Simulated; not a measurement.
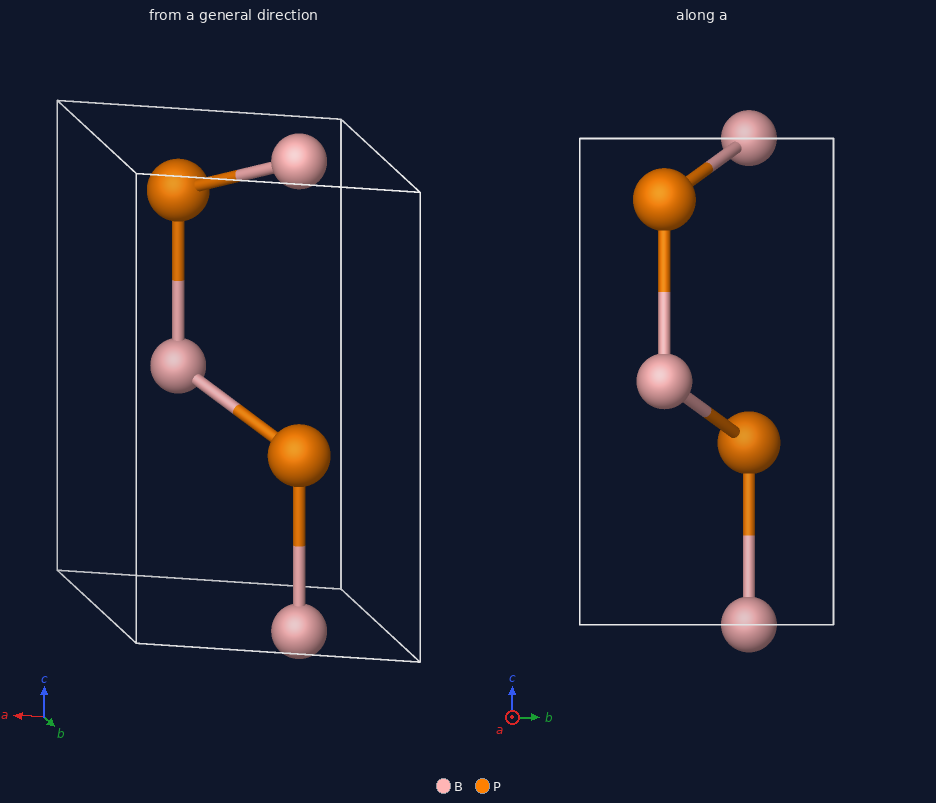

The figure gives a ball-and-stick picture of the atoms, viewed from a general direction and along the a axis. The lines enclose the conventional unit cell; boundary atoms appear with their images.

> What is the formula unit?

BP. The cell holds 2 B, 2 P, counting shared atoms by their share.

> To which lattice type does it belong?

Primitive hexagonal.

> What space-group symmetry does the structure have?

P6_3mc (No. 186), with B on 2b and P on 2b.

> Name the structure type.

Wurtzite.

> In how many dimensions do the bonds extend?

The bonds build a three-dimensional framework.

The cell started as a structure listed in the Materials Project. The cell was then strained or its atoms displaced on purpose. An electronic-structure calculation with the program was run on it.

The PBE phonon run behind this took 71 s of wall time on one thread of AMD EPYC 9R45 (Zen 5), with a peak memory of 1 GiB. The host was shared, and the program was a development build.
